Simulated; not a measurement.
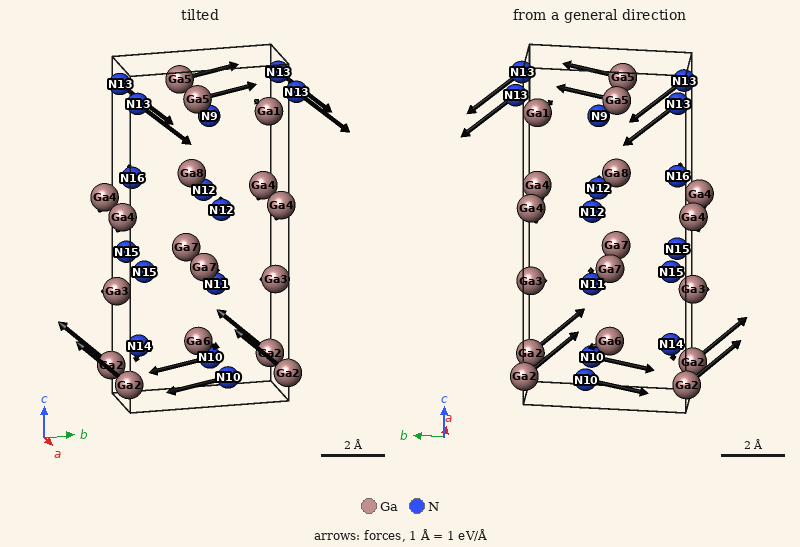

Spheres-only representation of a periodic structure, projected slightly off an axis and from a general direction. The lines enclose the simulation cell; boundary atoms appear with their images. The arrows are the computed forces on the atoms.

System: GaN. Level of theory: DFT r2SCAN, scalar-relativistic, plane waves, PAW. Settings were wavefunction cutoff 500 eV, k-grid 8×5×3, Gaussian smearing of 0.05 eV, no spin polarisation.

Do the forces show a relaxed structure?

Answer. No. The atoms still feel forces of up to about 1.9 eV/Å, far above a usual threshold of 0.01 to 0.03 eV/Å.

Starting structure: a structure as deposited in the Crystallography Open Database. The cell was then strained or its atoms displaced on purpose. A calculation with the program used it as input.

The r2SCAN single point behind this (16 atoms in its input) took 49 s on 2 threads of virtual AMD Turin (Zen 5), with a peak memory of 1.1 GiB. The host was shared, and the program was a development build.
